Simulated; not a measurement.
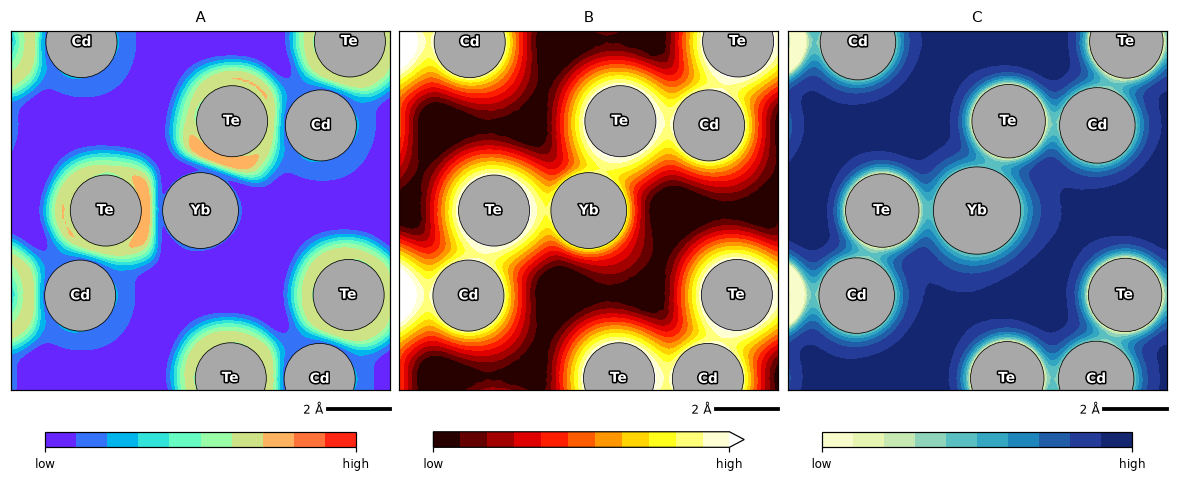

YbCd$_{15}$Te$_{16}$ (cell with a defect): 3 fields on the (11̄0) plane of the calculation cell, with unlabelled colour scales. Grey discs cover the atomic cores.

Computed without spin polarisation; Hubbard U of 6 eV on Yb f only.

The calculation used DFT PBE+U, scalar-relativistic, plane waves, PAW.

> Which field does each panel show? The fields are: electron localisation function, electrostatic potential energy of an electron and valence pseudo-density.

Panel A: electron localisation function. Panel B: valence pseudo-density. Panel C: electrostatic potential energy of an electron (low next to the atoms, rising into the space between them). From the grid: Cd–Te (2.85 Å): the density is about 0.33 e/Å³ at the midpoint; the ELF is about 0.50 at the midpoint and 0.15 at its lowest between the atoms. Yb–Te (3.04 Å): the density is about 0.26 e/Å³ at the midpoint; the ELF peaks at about 0.75 in the valence shell of Te, 1.3 Å from its nucleus, and is about 0.50 at the midpoint.

Timing: the PBE+U relaxation behind this (32 atoms in its input) took 1.7 min (wall time) on 8 threads of Arm Neoverse V2, with a peak memory of 4 GiB. The command was `dft run input.yaml --threads 8 --pin off --max-ram 16384MiB --backend cpu --events-out ev --progress --plain --runs-dir out`. The host was shared, and the program was a development build.
